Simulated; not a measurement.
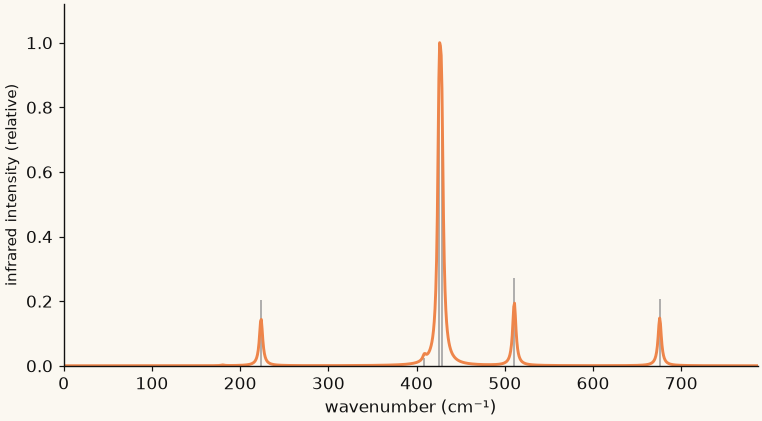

The figure shows the infrared spectrum of the zone-centre phonons for SnO₂, space group I4/m (No. 87). Lines are broadened by Lorentzians of 4.5 cm⁻¹ full width; the spectrum is scaled to its strongest line. These are zero-field (TO) frequencies; inactive modes don't show.

Starting cell:
```yaml
crystal:
  lattice:
    - [-5.34126, 5.34126, 1.59850]
    - [5.34126, -5.34126, 1.59850]
    - [5.34126, 5.34126, -1.59850]
  atoms:
    - { symbol: Sn, position: [0.34922, 0.16597, 0.51519] }
    - { symbol: Sn, position: [0.83403, 0.34922, 0.18324] }
    - { symbol: Sn, position: [0.16597, 0.65078, 0.81676] }
    - { symbol: Sn, position: [0.65078, 0.83403, 0.48481] }
    - { symbol: O, position: [0.16026, 0.45883, 0.61909] }
    - { symbol: O, position: [0.54117, 0.16026, 0.70143] }
    - { symbol: O, position: [0.45883, 0.83974, 0.29857] }
    - { symbol: O, position: [0.83974, 0.54117, 0.38091] }
    - { symbol: O, position: [0.84407, 0.79081, 0.63488] }
    - { symbol: O, position: [0.20919, 0.84407, 0.05326] }
    - { symbol: O, position: [0.15593, 0.20919, 0.36512] }
    - { symbol: O, position: [0.79081, 0.15593, 0.94674] }
```

How it was computed, with an electronic-structure code: perturbation theory at the zone centre of a relaxed insulator, optical modes (intensities summed over a level), dielectric tensors and Born charges, a negative frequency is imaginary, spin-unpolarised plane waves. Level: PBEsol.

- periodic directions: 3
- potentials: PAW
- wave cutoff: 420 eV
- k mesh: 6×6×6

Question: Which are the strongest infrared lines?

Answer: The strongest infrared line is at 425.8 cm⁻¹, followed by 428.4 (86 % of it), 510.8 (27 % of it) and 675.6 (21 % of it).

Keep in mind: empty bands loosely converged; response not fully shown to be converged on the k mesh; reference bands not vouched for.

The PBEsol phonon run behind this took 3.8 min of wall time on one NVIDIA H100 GPU, with 2 threads of AMD EPYC 7R13 (Zen 3). The host was shared with other jobs. The program was a development build.
